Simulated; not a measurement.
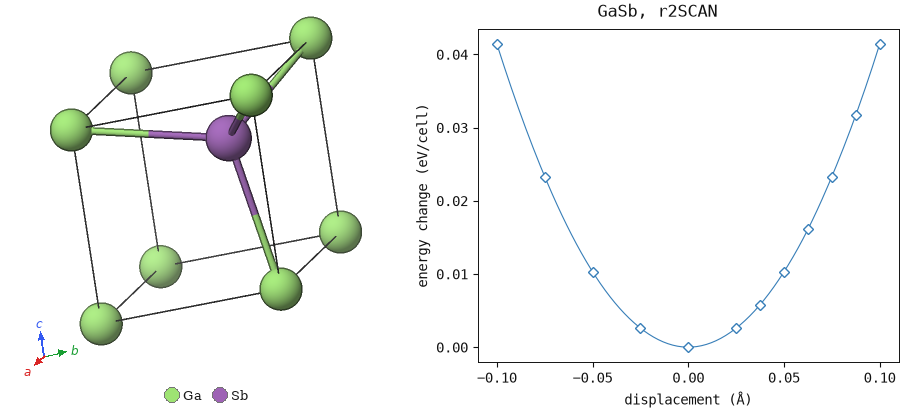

Plotted: energy change against displacement for GaSb, space group F-43m (No. 216). The cell is drawn beside the plot.

Starting cell:
```yaml
crystal:
  lattice:
    - [0.00000, 3.05900, 3.05900]
    - [3.05900, 0.00000, 3.05900]
    - [3.05900, 3.05900, 0.00000]
  atoms:
    - { symbol: Ga, position: [0.00000, 0.00000, 0.00000] }
    - { symbol: Sb, position: [0.75000, 0.75000, 0.75000] }
```

Calculation: all atoms of one element of a crystal moved along a line, all else fixed, by plane-wave density functional theory with PAW datasets, free energies less that of the undisturbed cell, pressure positive in compression; scalar-relativistic. Level: r2SCAN, no spin polarisation.

- wave cutoff: 500 eV
- k mesh: 10×10×10
- occupations: Gaussian
- smearing width: 0.05 eV
- k shift: (0, 0, 0) (mesh steps)
- start: as given
- moved element: Ga
- direction: (0.7071, 0.7071, 0) (Cartesian unit vector)

The points at displacement −0.075, −0.025, 0.05 and 0.1 follow from computed ones by symmetry.

From this curve and the settings, what does the calculation give for the force along the direction (sum over moved atoms), pressure and gap on the k mesh at the same points?

The force along the direction (sum over moved atoms) falls from 0.83 eV/Å at displacement −0.1000 Å to −0.83 eV/Å at 0.1000 Å, and changes sign near 0.000 Å. The pressure goes from 0.585 GPa at displacement −0.1000 Å to 0.585 GPa at 0.1000 Å, not monotonically, with a low of 0.380 GPa at 0.0000 Å. The gap on the k mesh stays open and runs from 0.177 eV at displacement −0.1000 Å to 0.177 eV at 0.1000 Å, with its largest value, 0.466 eV, at 0.0000 Å.

```csv
displacement (Å),force along the direction (sum over moved atoms) (eV/Å),pressure (GPa),gap on the k mesh (eV)
-0.1000,0.83,0.585,0.177
-0.0750,0.62,0.494,0.243
-0.0500,0.41,0.431,0.314
-0.0250,0.21,0.392,0.388
0.0000,0.00,0.380,0.466
0.0250,-0.21,0.392,0.388
0.0375,-0.31,0.408,0.351
0.0500,-0.41,0.431,0.314
0.0625,-0.52,0.459,0.278
0.0750,-0.62,0.494,0.243
0.0875,-0.72,0.536,0.209
0.1000,-0.83,0.585,0.177
```

Keep in mind: reference crystal is not relaxed.

Timing: 8 of the runs behind this (r2SCAN single point; inputs of 2 atoms) took 27 to 99 s of wall time each (median 90 s), on one thread of Intel Xeon at 2.5 GHz (Skylake/Cascade Lake). Launch command: `dft run input.yaml --threads 1 --pin off --max-ram 2560MiB --backend cpu --events-out ev --progress --plain --runs-dir out`. The hosts were shared, and the program was a development build.
